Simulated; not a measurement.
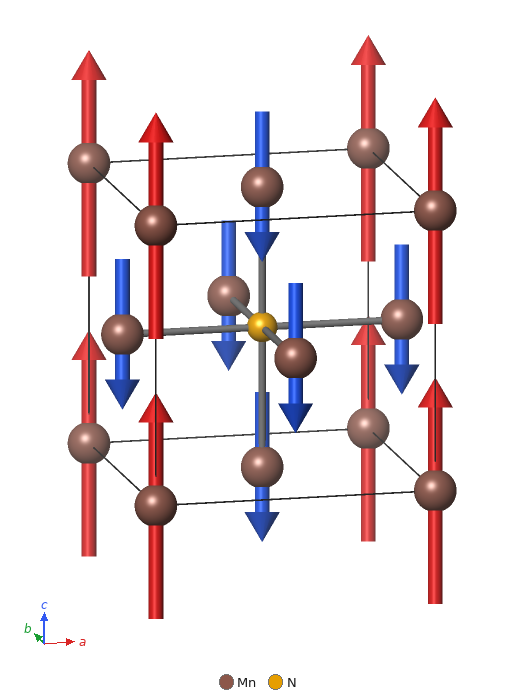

Ball-and-stick representation of a periodic structure, projected slightly off an axis. The lines enclose the simulation cell; boundary atoms appear with their images. Arrows are the site magnetic moments above 0.25 μB (those induced on non-metal atoms are left out); longer means larger, and red and blue are up and down (without spin-orbit coupling the axis itself is arbitrary).

This is the state reached for Mn4N. Run with an electronic-structure code, DFT PBE+D3(BJ), scalar-relativistic, plane waves, PAW and these settings: an energy cutoff of 420 eV, k-points on a 10×10×10 grid, Gaussian smearing of 0.1 eV, collinear spins.

Characterise the magnetic order.

Ferrimagnetic (within this cell). Site moments: 1 Mn +3.2 μB and 3 Mn −0.5 μB. The net spin moment of the whole cell is 1.5 μB.

The structure comes from a structure listed in the Materials Project. Relaxation method: DFT PBE+D3(BJ), scalar-relativistic, plane waves, PAW.

Time and hardware: the PBE+D3(BJ) cell relaxation behind this (5 atoms in its input) took 2.7 min (wall time) on one thread of Arm Neoverse N1, with a peak memory of 0.49 GiB. The host was shared with other jobs. The program was a development build.
